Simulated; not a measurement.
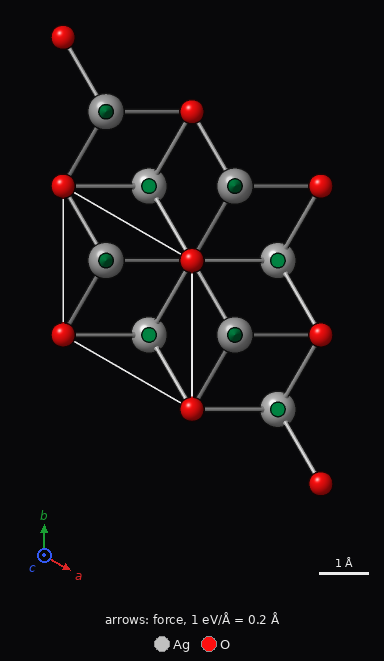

Starting geometry of a crystal of Ag2O (built on the measured structure type) with the computed forces as green arrows. A ball-and-stick model of the cell of the calculation, repeated 2 × 2 × 1 with one cell outlined, seen along the c axis.

The calculation used an electronic-structure code, DFT, PBE, plane waves, PAW. Set-up: plane-wave cutoff 420 eV; k-point mesh 12 × 12 × 6; occupations fermi dirac; smearing width 0.02 eV; no spin polarisation; cell and atoms relaxed; force threshold 0.005 eV/Å.

### What follows when this structure is relaxed?

It isn't relaxed: the largest force vector, on Ag atoms, is 3.47 eV/Å. The atoms end up moving mostly along the starting forces (cosine between the two patterns 1.00). The largest moves relative to the cell, 0.19 Å, are those of Ag atoms. O stays in place. The volume changes by +9.0 %, with a = b 3.072 → 3.188 Å (+3.8 %), c 4.941 → 5.002 Å (+1.2 %). Among the contacts that change: Ag–Ag 3.041 → 2.803 Å, Ag–O 2.161 → 2.339 Å. Among the angles between lasting bonds that change: Ag–O–Ag 90.6° → 85.9°, O–Ag–O 90.6° → 85.9°, Ag–O–Ag 89.4° → 94.1°. The space group stays P-3m1 (No. 164). Over 5 accepted moves (7 points after the start) the energy falls by 0.856 eV per cell of the calculation. The largest force component goes from 3.5 to 0.0014 eV/Å. Pressure: 24.55 GPa at the start and 0.00 GPa at the end. The SCF was repeated twice at an unchanged geometry on a basis and grid sized afresh for the cell, which shifted the energy by 10.7 meV per cell of the calculation at most. The run took roughly 30 core-seconds on a shared host.
